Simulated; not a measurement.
System: Ba2YRuO6.

Space group Fm-3m; the calculation finds a residual pressure of about 2 GPa at this fixed cell. It comes out metallic at this level (no spin, no Hubbard term), which in such compounds can be an artefact.

```
Ba Y Ru O
1.0
     8.33900    0.00000    0.00000
     0.00000    8.33900    0.00000
     0.00000    0.00000    8.33900
Ba Y Ru O
8 4 4 24
Direct
  0.25000 0.25000 0.25000
  0.75000 0.75000 0.25000
  0.75000 0.25000 0.75000
  0.25000 0.75000 0.75000
  0.75000 0.25000 0.25000
  0.25000 0.75000 0.25000
  0.25000 0.25000 0.75000
  0.75000 0.75000 0.75000
  0.00000 0.00000 0.00000
  0.50000 0.50000 0.00000
  0.50000 0.00000 0.50000
  0.00000 0.50000 0.50000
  0.50000 0.00000 0.00000
  0.00000 0.50000 0.00000
  0.00000 0.00000 0.50000
  0.50000 0.50000 0.50000
  0.26570 0.00000 0.00000
  0.76570 0.50000 0.00000
  0.76570 0.00000 0.50000
  0.26570 0.50000 0.50000
  0.00000 0.26570 0.00000
  0.50000 0.76570 0.00000
  0.50000 0.26570 0.50000
  0.00000 0.76570 0.50000
  0.73430 0.00000 0.00000
  0.23430 0.50000 0.00000
  0.23430 0.00000 0.50000
  0.73430 0.50000 0.50000
  0.50000 0.23430 0.00000
  0.00000 0.73430 0.00000
  0.00000 0.23430 0.50000
  0.50000 0.73430 0.50000
  0.00000 0.00000 0.26570
  0.50000 0.50000 0.26570
  0.50000 0.00000 0.76570
  0.00000 0.50000 0.76570
  0.50000 0.00000 0.23430
  0.00000 0.50000 0.23430
  0.00000 0.00000 0.73430
  0.50000 0.50000 0.73430
```

The calculation used DFT PBE, scalar-relativistic, plane waves, PAW.

> Which states lie at the band edges, or at the Fermi level if it is a metal?

The calculation finds no gap at the Fermi level (semilocal functionals can close small gaps).
The states at the Fermi level: Ru 4d (55 %) and O 2p (40 %) by Löwdin projection on a minimal orbital set; in space Ru about 50 %, O about 45 %, Ba little and Y little.

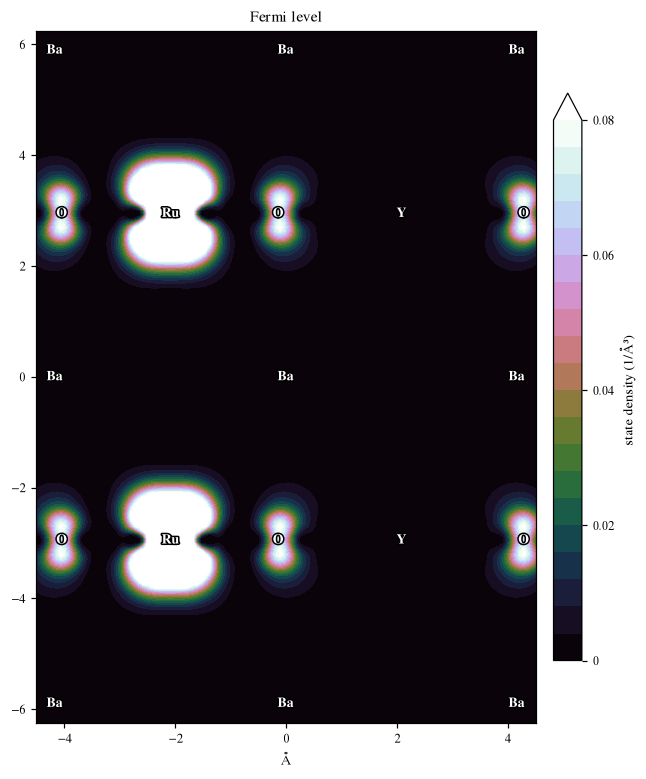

Computed densities of these states (window −0.25 to +0.25 eV about the Fermi level) on the (110) plane of the conventional cell.

In a PAW calculation such maps are meaningful between the atoms, not at the nuclei.

Of two timed runs behind this (inputs of 10 atoms), the shorter took 5 s of wall time and the longer 31 s, on 2 threads of Arm Neoverse V2. Launch command: `dft run input.yaml --threads 2 --pin off --max-ram 4096MiB --backend cpu --events-out ev --progress --plain --runs-dir out`. The hosts were shared with other jobs. The program was a development build.
